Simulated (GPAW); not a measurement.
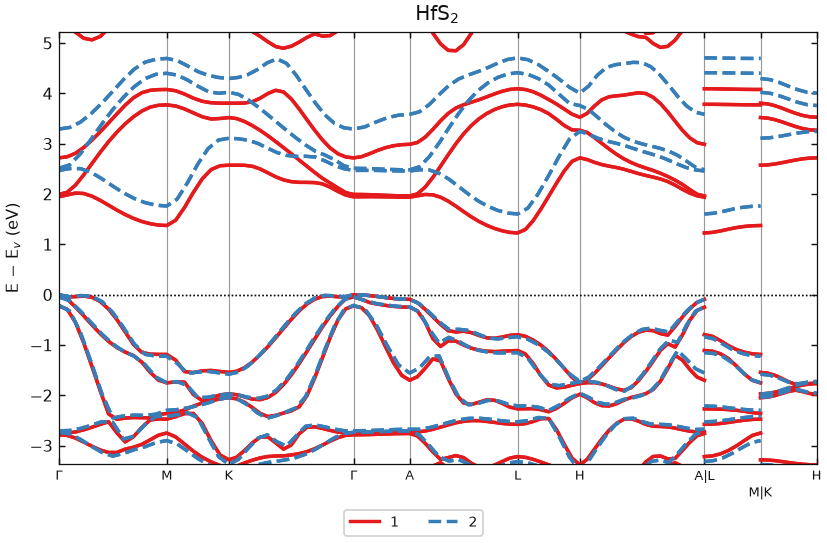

Band structures of CdI2-type HfS2, space group P-3m1, 3 atoms in the cell (a = 3.640 Å, c = 6.056 Å (hexagonal axes)), by two methods on the same cell. Each is counted from its own valence-band top.

Q: Which curve is which? The methods: M06-L+SOC, vdW-DF2+SOC.

A: 1 is vdW-DF2+SOC; 2 is M06-L+SOC. vdW-DF2+SOC gives a gap of 1.23 eV along the path and M06-L+SOC gives a gap of 1.60 eV along the path.

Settings. vdW-DF2+SOC: GPAW PAW data sets (gpaw-data 1.2.1), spin-orbit coupling, no magnetisation, 6×6×3 k mesh, 600 eV cutoff, Fermi-Dirac smearing of 0.05 eV (GPAW 26.7.0). M06-L+SOC: GPAW PAW data sets (gpaw-data 1.2.1), spin-orbit coupling, no magnetisation, 6×6×3 k mesh, 600 eV cutoff, Fermi-Dirac smearing of 0.05 eV (GPAW).

Spin-orbit coupling was added after a scalar SCF, so levels and gaps hold it while energy, forces, pressure and moments don't. This program's spin-orbit splittings come out too wide for heavy elements. The PAW data sets were made with another functional. The cell is a database's computed one. LDA, GGA and most meta-GGA functionals understate gaps.

Wall time of the runs with 3 atoms in the input: vdW-DF2 band structure with spin-orbit coupling, 89 s; M06-L band structure, 5.1 min. They ran on one thread of Arm Neoverse V2. Each time covers all that its run computed. The hosts were shared with other jobs, which can slow a run.
